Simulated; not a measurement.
Structure data:

```cif
data_structure
_symmetry_space_group_name_H-M 'P 1'
_symmetry_Int_Tables_number 1
_cell_length_a 6.4240
_cell_length_b 6.4240
_cell_length_c 6.4240
_cell_angle_alpha 90.000
_cell_angle_beta 90.000
_cell_angle_gamma 90.000
_cell_volume 265.10
loop_
_atom_site_label
_atom_site_type_symbol
_atom_site_fract_x
_atom_site_fract_y
_atom_site_fract_z
_atom_site_occupancy
Nd1 Nd 0.00000 0.00000 0.00000 1
Bi1 Bi 0.50000 0.00000 0.00000 1
Nd2 Nd 0.00000 0.50000 0.50000 1
Bi2 Bi 0.50000 0.50000 0.50000 1
Nd3 Nd 0.50000 0.00000 0.50000 1
Bi3 Bi 0.00000 0.00000 0.50000 1
Nd4 Nd 0.50000 0.50000 0.00000 1
Bi4 Bi 0.00000 0.50000 0.00000 1
```

Question: Give a crystallographic description of this input.

Answer: The material is NdBi. Its lattice is face-centred cubic, its space group Fm-3m (No. 225). In terms of structure types, this is rock salt (NaCl type). The cell has 8 atoms, namely 4 Nd, 4 Bi. Nd is coordinated by six Bi in an octahedral arrangement at 3.21 Å. The neighbours of Bi are six Nd in an octahedral arrangement at 3.21 Å. The bonds build a three-dimensional framework.

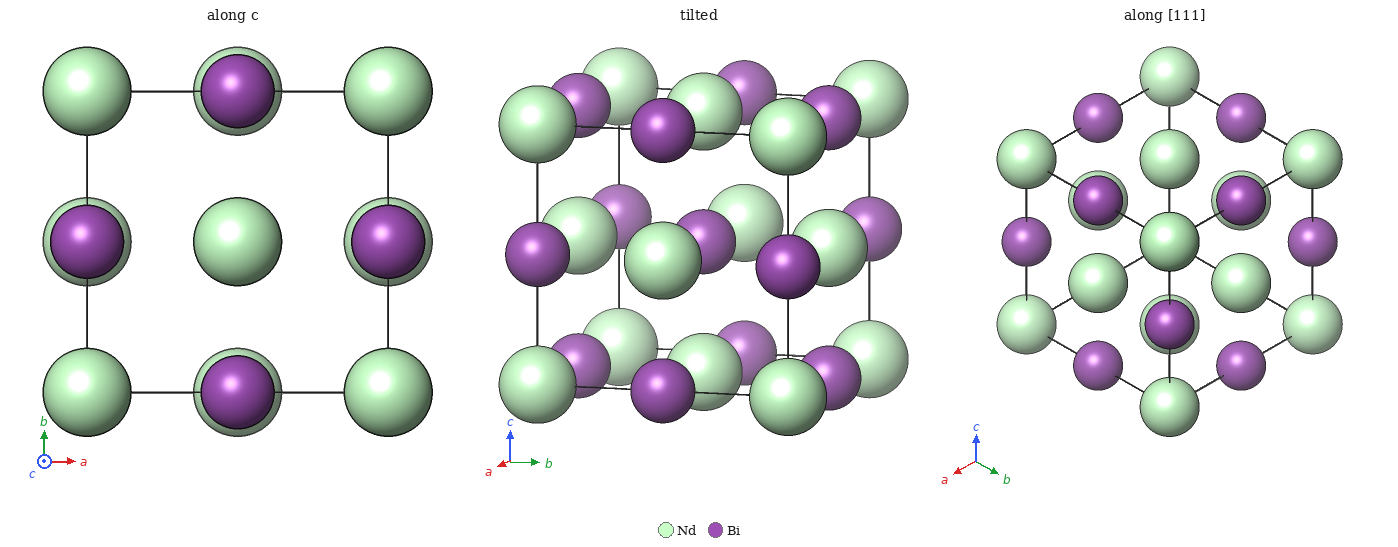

Shown here is a spheres-only view of the crystal, taken along the c axis, slightly off an axis and along [111]. The lines enclose the conventional unit cell; boundary atoms appear with their images.

The cell started as a structure as deposited in the Crystallography Open Database. Earlier steps of the study may have refined or changed the cell and positions. A calculation with the program used it as input.

Time and hardware: the run behind this (2 atoms in its input) took 4.5 s of wall time on 2 threads (processor not recorded). The program was a development build.
